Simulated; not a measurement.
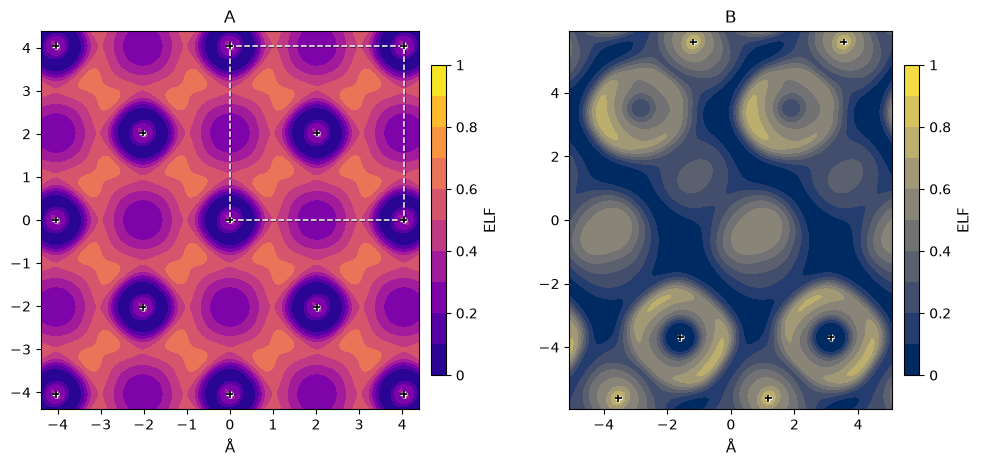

The ELF of 2 systems, each on a plane through atoms (crosses mark nuclei in the plane).

Theory: DFT PBE, scalar-relativistic, plane waves, PAW.

System 1: HgTe, the (011̄) plane of the conventional cell. Space group P3₂21; a cell that goes back to a database of computed crystals (as listed there, or changed since), not necessarily the ambient phase; started from the database_154 prototype, which need not be the ambient phase.

```
Hg Te
1.0
     4.73162    0.00000    0.00000
    -2.36581    4.09771    0.00000
     0.00000    0.00000   10.42061
Hg Te
3 3
Direct
  0.68384 0.68384 0.00000
  0.31616 0.00000 0.66667
  0.00000 0.31616 0.33333
  0.51222 0.51222 0.50000
  0.48778 0.00000 0.16667
  0.00000 0.48778 0.83333
```

System 2: Al, the (010) plane of the conventional cell. Space group Fm-3m; a cell that goes back to a database of computed crystals (as listed there, or changed since), not necessarily the ambient phase; computed without spin polarisation.

```xyz
4
Lattice="4.0416 0.0000 0.0000 0.0000 4.0416 0.0000 0.0000 0.0000 4.0416" Properties=species:S:1:pos:R:3 pbc="T T T"
Al    0.0000    0.0000    0.0000
Al    2.0208    2.0208    0.0000
Al    2.0208    0.0000    2.0208
Al    0.0000    2.0208    2.0208
```

**Which map belongs to which system?**

Panel A is system 2, Al: the plane holds Al. Al–Al (2.86 Å): the ELF peaks at about 0.65 between the atoms. Panel B is system 1, HgTe: the plane holds Hg and Te. Hg–Te (2.74 Å): the ELF is about 0.50 at the midpoint and 0.30 at its lowest between the atoms; no shared electron pair shows on this line.

Run times: of two timed runs behind this (PBE cell relaxation), the shorter needed 1.4 s of wall time and the longer 37 s, on 1 to 4 threads of AMD EPYC 9R45 (Zen 5) or Arm Neoverse V2. Launch command of the longer: `dft run input.yaml --threads 1 --pin off --max-ram 2560MiB --backend cpu --events-out ev --progress --plain --runs-dir out`. The hosts were shared with other jobs. The program was a development build.
